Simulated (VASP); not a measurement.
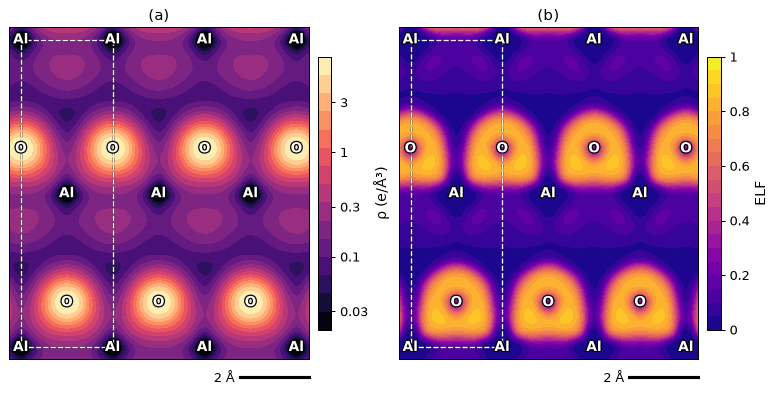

Figure 1: Al₂O₃. (a) valence charge density (pseudo); (b) ELF on the (001) plane of the conventional cell.

Space group Cmcm; a cell that goes back to a database of computed crystals (as listed there, or changed since), not necessarily the ambient phase; computed pressure about −11 GPa in this cell.

The calculation used Kohn-Sham DFT of a periodic cell, LDA, VASP PAW LDA potentials, recommended (VASP).

In a PAW calculation such maps are meaningful between the atoms, not at the nuclei.

```yaml
crystal:
  lattice:
    - [2.67392, 0.00000, 0.00000]
    - [0.00000, 8.95412, 0.00000]
    - [0.00000, 0.00000, 7.04503]
  atoms:
    - { symbol: Al, position: [0.00000, 0.00000, 0.00000] }
    - { symbol: Al, position: [0.50000, 0.50000, 0.00000] }
    - { symbol: Al, position: [0.00000, 0.75455, 0.25000] }
    - { symbol: Al, position: [0.50000, 0.25455, 0.25000] }
    - { symbol: Al, position: [0.00000, 0.24545, 0.75000] }
    - { symbol: Al, position: [0.50000, 0.74545, 0.75000] }
    - { symbol: Al, position: [0.00000, 0.00000, 0.50000] }
    - { symbol: Al, position: [0.50000, 0.50000, 0.50000] }
    - { symbol: O, position: [0.00000, 0.36695, 0.42168] }
    - { symbol: O, position: [0.50000, 0.86695, 0.42168] }
    - { symbol: O, position: [0.00000, 0.10942, 0.25000] }
    - { symbol: O, position: [0.50000, 0.60942, 0.25000] }
    - { symbol: O, position: [0.00000, 0.63305, 0.57832] }
    - { symbol: O, position: [0.50000, 0.13305, 0.57832] }
    - { symbol: O, position: [0.00000, 0.63305, 0.92168] }
    - { symbol: O, position: [0.50000, 0.13305, 0.92168] }
    - { symbol: O, position: [0.00000, 0.89058, 0.75000] }
    - { symbol: O, position: [0.50000, 0.39058, 0.75000] }
    - { symbol: O, position: [0.00000, 0.36695, 0.07832] }
    - { symbol: O, position: [0.50000, 0.86695, 0.07832] }
```

### What do the fields say about this system?

- Atoms in the plane: Al and O.
- Al–O (1.86 Å): the density is about 0.66 e/Å³ at the midpoint; the ELF peaks at about 0.85 in the valence shell of O, 0.7 Å from its nucleus, and is about 0.80 at the midpoint.
- Between the atoms the lowest density in this plane is 0.06 e/Å³.

### Metal or insulator at this level of theory?

It is gapped, with a Kohn–Sham gap of 4.3 eV on the k-point mesh, an upper bound to the gap of this method.

Run time: the LDA single point behind this (10 atoms in its input) needed 1.9 min of wall time on one MPI rank of Intel Xeon Platinum 8488C (Sapphire Rapids). The command was `mpirun -np 1 vasp_std > vasp.out`. The host was shared, so the time is rough.
